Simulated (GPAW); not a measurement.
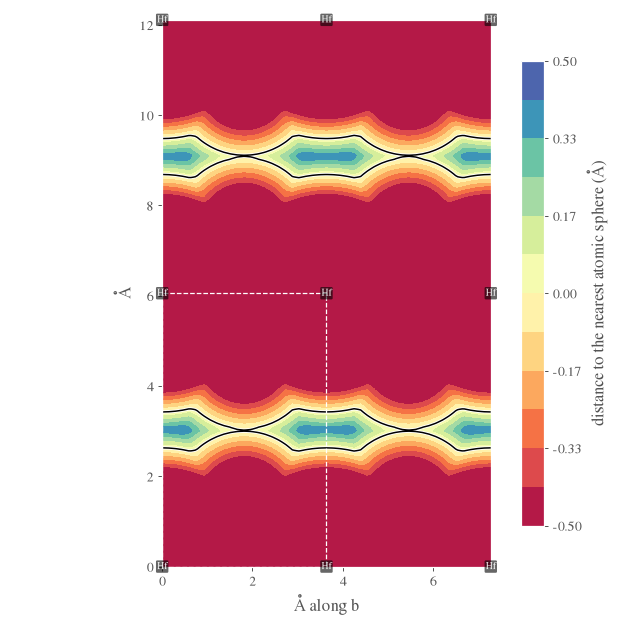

Map of the distance to the nearest atomic sphere in HfS2 in space group P-3m1, computed on the section x = 0.000 (parallel to b and c; the dashed line is one cell). The black line marks the spheres' surfaces; positive values are empty space; unlabelled circles belong to atoms above or below the section.

The atoms' radii are van der Waals radii (Alvarez): Hf 2.63 Å, S 1.89 Å.

The cell is taken from a cell listed in the Materials Project, as set up for an electronic-structure calculation.

```yaml
crystal:
  lattice:
    - [3.63966, 0.00000, 0.00000]
    - [-1.81983, 3.15204, 0.00000]
    - [0.00000, 0.00000, 6.05556]
  atoms:
    - { symbol: Hf, position: [0.00000, 0.00000, 0.00000] }
    - { symbol: S, position: [0.33333, 0.66667, 0.23605] }
    - { symbol: S, position: [0.66667, 0.33333, 0.76395] }
```

### Where is the largest hole in this section, and how large is it?

At 0.000, 0.136, 0.500 (fractional), where the distance reaches 0.44 Å; it is enclosed by 2 Hf + 2 S (then 2 S). It is the largest hole of the crystal.

### How much of the crystal lies outside the spheres?

About 9 % of the cell's volume, and 9 % of this section's area.

### What can pass through?

The largest sphere that fits anywhere has a diameter of 0.88 Å; the largest that can travel through the crystal, about 0.6 Å.

Run time: the PBE single point behind this (3 atoms in its input) took 45 s on one thread of Arm Neoverse V1. The host was shared with other jobs, which can slow a run.
